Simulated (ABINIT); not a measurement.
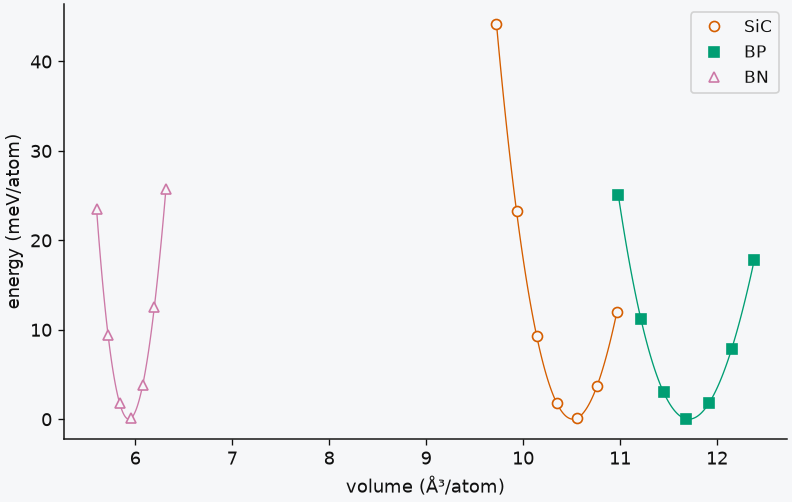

The plot gives the computed energy against volume, with one curve for each compound, for BN, BP and SiC (all in space group F-43m (No. 216)).

Computed with ABINIT 10.8.3: plane-wave DFT, no spin polarisation; energies at scaled volumes of the given cell, shape and fractions fixed, counted from the fit's minimum, third-order Birch-Murnaghan fit. Level: PBE.

```csv
setting,value
occupations,Fermi–Dirac
smearing width,0.05 eV
potentials,SG15 NC PBE v1.2
```

Settings that differ: SiC: wave cutoff 1120 eV, k mesh 10×10×10; BP: wave cutoff 1030 eV, k mesh 10×10×10; BN: wave cutoff 1140 eV, k mesh 13×13×13.

Tabulate the plotted points.

SiC:
```csv
volume (Å³/atom),energy (meV/atom)
9.73,44.20
9.93,23.25
10.14,9.33
10.35,1.81
10.55,0.09
10.76,3.65
10.97,11.98
```

BP:
```csv
volume (Å³/atom),energy (meV/atom)
10.98,25.08
11.21,11.19
11.45,3.01
11.68,0.03
11.92,1.78
12.15,7.82
12.38,17.77
```

BN:
```csv
volume (Å³/atom),energy (meV/atom)
5.6017,23.49
5.7209,9.37
5.8401,1.77
5.9593,0.12
6.0785,3.87
6.1977,12.56
6.3168,25.73
```

Note: pressures at fixed basis lie under the slope of the energies.

Cost: 3 timed runs behind this (PBE equation of state; inputs of 2 atoms) needed 58 s to 1.7 min of wall time each, on one thread of various AMD EPYC and Arm Neoverse processors. Launch command: `abinit run.abi > log 2>&1`. The hosts were shared, so the times are rough.
